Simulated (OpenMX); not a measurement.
SnSeS

```yaml
crystal:
  lattice:
    - [1.88010, -3.25643, 0.00000]
    - [1.88010, 3.25643, 0.00000]
    - [0.00000, 0.00000, 6.36403]
  atoms:
    - { symbol: Sn, position: [0.67608, 0.32492, 0.00500] }
    - { symbol: Se, position: [0.99616, 0.00258, 0.75804] }
    - { symbol: S, position: [0.33185, 0.65969, 0.23482] }
```

Space group P1; a structure from a database of computed crystals, not necessarily the ambient phase; changed on purpose from its base cell (atoms moved at random by about 0.05 A); not relaxed (largest force 0.9 eV/Å); computed pressure about 4 GPa in this cell.

Method: OpenMX 3.8.5, Kohn-Sham DFT of a periodic cell, PBE, OpenMX 2013 PBE set.

Q: Predict the valence pseudo-density between the atoms.

A: Sn–Se (2.62 Å): ρ is about 0.42 e/Å³ halfway.
Sn–S (2.65 Å): ρ at the midpoint is about 0.36 e/Å³.

Q: Does the calculation make it a metal, or give it a gap?

A: It is gapped, with a Kohn–Sham gap of 0.95 eV at the computed k-points (the band edges may lie off the mesh, which would make the gap smaller).

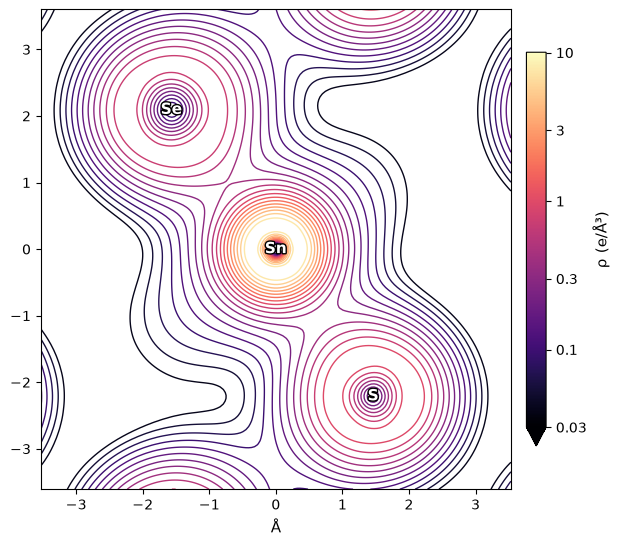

Computed valence pseudo-density on the (110) plane of the conventional cell. 

The density is the valence pseudo-density of a pseudopotential calculation; it isn't the true density close to the nuclei.

Timing: the PBE single point behind this (3 atoms in its input) took 62 s (wall time) on one thread of Arm Neoverse V2. The command was `openmx SnSeS.dat -nt 1 > SnSeS.std`. The host was shared, so the time is rough.
